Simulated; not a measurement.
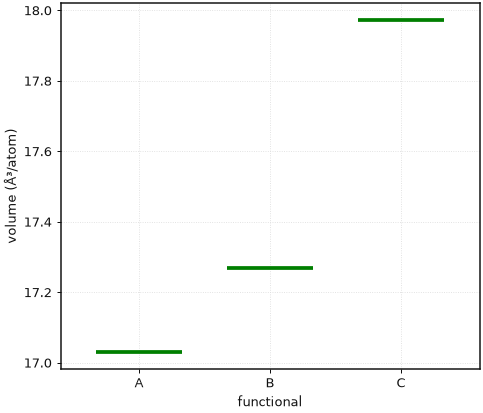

The figure shows the volume by functional for Au, space group Fm-3m (No. 225). The labels are replaced by letters. In alphabetical order the cases are: PBE; PBE+D3(BJ); PBEsol.

Cell as given: a = 2.946 Å, b = 2.946 Å, c = 2.946 Å, α = 60.00°, β = 60.00°, γ = 60.00°; 1 atom.

Method: volume and cell lengths of one structure relaxed by several density functionals; plane waves with PAW datasets, Γ-centred k mesh. All runs: no spin polarisation.

- occupations: Gaussian
- smearing width: 0.1 eV

The space group named is that of the starting cell.

### Which letter stands for which functional?

A: PBEsol (17.0 Å³/atom); B: PBE+D3(BJ) (17.3 Å³/atom); C: PBE (18.0 Å³/atom).

Cost: 3 of the runs behind this took 3.6 to 18 s of wall time each, on 1 to 4 threads of Arm Neoverse V1. The hosts were shared, and the program was a development build.
